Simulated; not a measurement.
# Calculations on Ga

### Relaxation

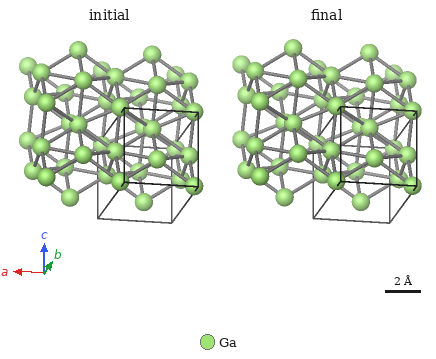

The structure of crystalline Ga (set up in Cmce) before (left) and after (right) a relaxation, at one scale.

The picture is a ball-and-stick view of the conventional cell (2 times the calculation's cell), repeated 2 × 1 × 2 with one cell outlined, seen from a free direction. Lengths and directions refer to the drawn axes.

Theory: DFT PBE, scalar-relativistic, plane waves, PAW. (plane-wave cutoff 420 eV; k-point mesh 12 × 12 × 10; occupations gaussian; smearing width 0.1 eV; no spin polarisation; cell and atoms relaxed; force threshold 0.005 eV/Å; at most 80 steps)

Question: Summarise the run.

Answer: The energy falls by 12.0 meV per atom in 4 accepted moves (6 points after the start). Largest force component: 0.023 eV/Å at the start, 0.0025 eV/Å at the end. Pressure: 3.24 GPa at the start and −0.01 GPa at the end. The line search rejected the trial step at point 4 of the run, counted from 0. The SCF was repeated once at an unchanged geometry on a basis and grid sized afresh for the cell, which shifted the energy by 0.3 meV per atom at most. The largest moves relative to the cell, 0.011 Å, are those of Ga atoms. The drawn cell changes as follows: a 4.432 → 4.573 Å (+3.2 %), b 7.598 → 7.741 Å (+1.9 %), c 4.556 → 4.589 Å (+0.7 %); the volume changes by +5.9 %. Among the contacts that change: Ga–Ga 2.680 → 2.755 Å, Ga–Ga 2.749 → 2.812 Å, Ga–Ga 2.488 → 2.535 Å, Ga–Ga 2.691 → 2.715 Å. The space group stays Cmce (No. 64).

### Relaxation

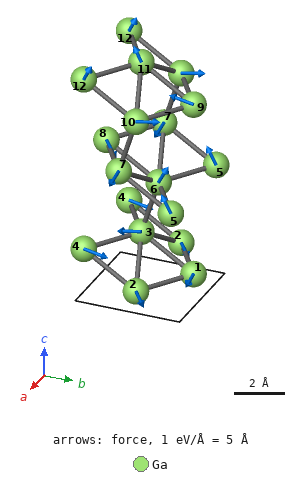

Starting geometry of a slab of composition Ga (cut from the Cmce phase) with the computed forces as blue arrows. Style: ball-and-stick. Shown: the cell of the calculation, outlined in the plane, without the vacuum, from a free direction.

Case: (0 1 0) slab, atoms relaxed. The slab is the (0 1 0) face of Ga.

Computed with an electronic-structure code, DFT PBE, scalar-relativistic, plane waves, PAW. Set-up: plane-wave cutoff 420 eV; k-point mesh 8 × 8 × 1; occupations gaussian; smearing width 0.1 eV; no spin polarisation; dipole correction; atoms relaxed in a fixed cell; force threshold 0.02 eV/Å; at most 60 steps.

**Is this structure relaxed? If not, where do the atoms go?**

It isn't relaxed: the largest force vector, on Ga atoms, is 0.22 eV/Å. The final displacements follow the starting forces only in part (cosine between the two patterns 0.57). The largest moves relative to the structure's centre, 0.19 Å, are those of Ga1, Ga2, Ga11 and Ga12. Ga12 goes at 14° to the normal (+c side). The cell stays as it was. Among the contacts that change: Ga10–Ga11 2.812 → 2.900 Å, Ga10–Ga12 2.715 → 2.787 Å, Ga3–Ga4 2.755 → 2.691 Å, Ga3–Ga6 2.535 → 2.593 Å. Among the angles between lasting bonds that change: Ga3–Ga2–Ga3 108.8° → 104.1°, Ga4–Ga2–Ga4 115.4° → 111.5°, Ga1–Ga2–Ga1 112.2° → 115.3°. After 3 geometry steps the energy has fallen by 83.4 meV per cell of the calculation. The largest force component goes from 0.22 to 0.0079 eV/Å.

### A change

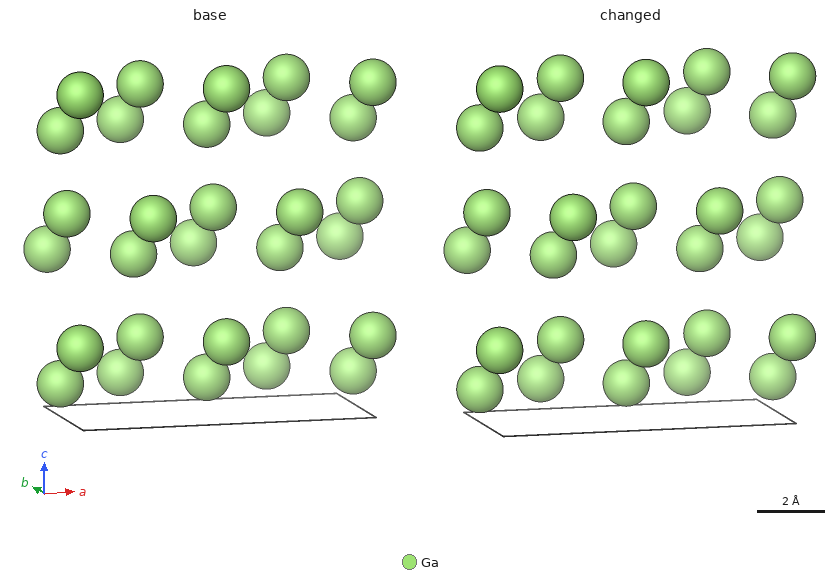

Left: a (0 1 0) slab of Ga as cut from the relaxed bulk. Right: the same structure after one change, at the same scale. A spheres-only model of the 2 × 1 repeat of the cell, outlined in the plane, without the vacuum, seen slightly off an axis.

Theory: DFT PBE, scalar-relativistic, plane waves, PAW. Set-up: plane-wave cutoff 420 eV; occupations gaussian; smearing width 0.1 eV; no spin polarisation. The k-mesh is chosen for each cell (8×8×9, 8×8×1).

The atoms of the slab are relaxed at the bulk's in-plane cell.

**How do the computed properties respond?**

The surface energy (mean of the two faces) falls from 0.84 to 0.81 J/m². The top spacing, between the Ga2 and Ga2 planes, goes from 1.45 to 1.56 Å (+7.7 %), the bottom one (Ga2 to Ga2) from 1.45 to 1.56 Å (+7.7 %). The cell doesn't change. The largest moves relative to the structure's centre, 0.19 Å, are those of Ga atoms. Among the bonded contacts that change: Ga–Ga 2.812 → 2.852 to 2.900 Å, Ga–Ga 2.715 → 2.751 to 2.787 Å, Ga–Ga 2.755 → 2.691 to 2.745 Å, Ga–Ga 2.535 → 2.593 Å.

Wall time of the runs, where recorded: PBE single point (2 runs, 4 to 12 atoms), 11 to 61 s each; PBE cell relaxation (4 atoms), 1.9 min; PBE relaxation (12 atoms), 3.3 min. They ran on 4 threads of Intel Xeon Platinum 8259CL (Skylake/Cascade Lake). Launch command: `dft run input.yaml --threads 4 --pin off --max-ram 8192MiB --backend cpu --events-out ev --progress --plain --runs-dir out`. This isn't a like-for-like benchmark. The hosts were shared with other jobs. The program was a development build.
